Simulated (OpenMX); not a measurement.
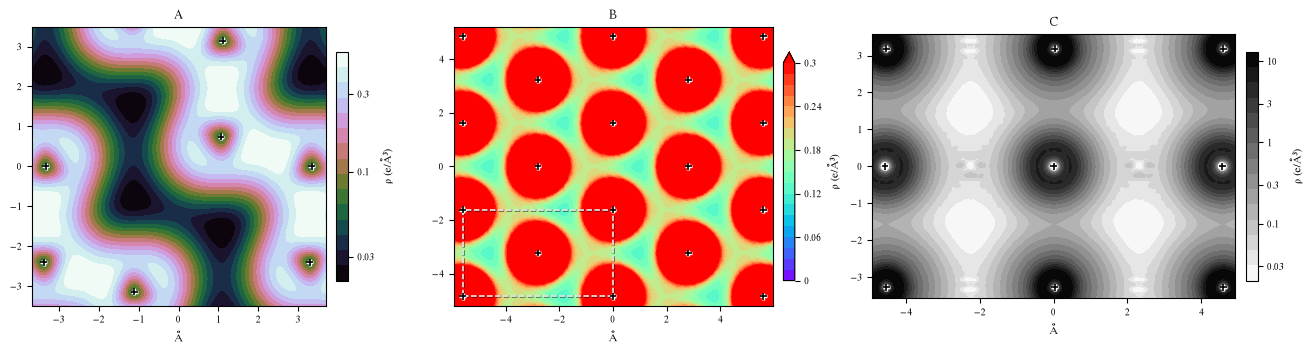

The valence pseudo-density of 3 systems, each on a plane through atoms (crosses mark nuclei in the plane).

All numbers below come from Kohn-Sham DFT of a periodic cell, PBE, OpenMX 2013 PBE set in OpenMX.

System 1: Si, the (010) plane of the conventional cell. Space group C2/m; a structure from a database of computed crystals, not necessarily the ambient phase; changed on purpose from its base cell (atoms moved at random by about 0.05 A); not relaxed (largest force 0.9 eV/Å).

System 2: Zr, the (001) plane of the conventional cell. Space group C2/m; changed on purpose from its base cell (atoms moved at random by about 0.05 A).

```
CELL_PARAMETERS angstrom
4.84800 2.79899 0.00000
-1.61600 2.79899 0.00000
0.00000 0.00000 5.14700
ATOMIC_POSITIONS crystal
Zr 0.32803 0.50000 0.75230
Zr 0.82803 0.00000 0.75230
Zr 0.17053 0.00144 0.24770
Zr 0.67053 0.50144 0.24770
```

System 3: TePb, the (101̄) plane of the conventional cell. Space group P1; changed on purpose from its base cell (atoms moved at random by about 0.05 A); computed pressure about 3 GPa in this cell.

Q: Match each panel to its system.

A: Panel A is system 1, Si: the plane holds Si. Si–Si (2.41 Å): ρ is about 0.52 e/Å³ halfway. Panel B is system 2, Zr: the plane holds Zr. Zr–Zr (3.23 Å): ρ at the midpoint is about 0.17 e/Å³. Panel C is system 3, TePb: the plane holds Pb and Te. Te–Pb (3.18 Å): ρ is about 0.21 e/Å³ halfway.

Time and hardware: 3 timed runs behind this (PBE single point; inputs of 2 atoms) took 27 s to 4.2 min of wall time each, on one thread of various Arm Neoverse and Intel Xeon processors. Launch command of the longest: `openmx TePb.dat -nt 1 > TePb.std`. The hosts were shared with other jobs.
